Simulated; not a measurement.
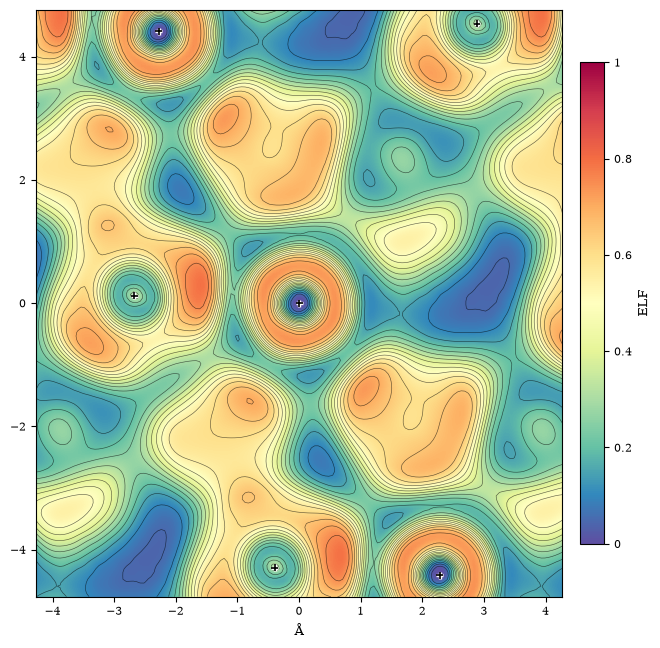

The electron localisation function on a plane through atoms (crosses mark nuclei in the plane).

Level of theory: DFT PBE, scalar-relativistic, plane waves, PAW.

Candidates:
A. CdTe, a = 4.37 Å, b = 4.37 Å, c = 10.28 Å, α = 90.00°, β = 90.00°, γ = 120.00°. Space group P3₁21; a structure from a database of computed crystals, not necessarily the ambient phase; changed on purpose from its base cell (volume × 0.88, shape and atoms relaxed); computed pressure about 4 GPa in this cell.
B. TaAs2, a = 9.34 Å, b = 3.38 Å, c = 7.85 Å, α = 90.00°, β = 119.22°, γ = 90.00°. Space group C2/m; a structure from a database of computed crystals, not necessarily the ambient phase; changed on purpose from its base cell (biaxial strain in the a-b plane, c and atoms relaxed: -1.0 %); computed pressure about 2 GPa in this cell.
C. CoO, a = 3.20 Å, b = 3.20 Å, c = 15.29 Å, α = 90.00°, β = 90.00°, γ = 120.00°. Space group R3m; a structure from a database of computed crystals, not necessarily the ambient phase; spin-polarised.

Which system is this?

Candidate B: TaAs2 on the (110) plane of the conventional cell, which holds Ta and As. Ta–As (2.68 Å): the ELF peaks at about 0.80 between the atoms.

Wall-clock times, where recorded: PBE fixed-volume relaxation (6 atoms), 1.7 min; PBE cell relaxation (12 atoms), 4.4 min. They ran on one thread of AMD EPYC 9R45 (Zen 5). Each time covers all that its run computed. The hosts were shared, so the times are rough. The program was a development build.
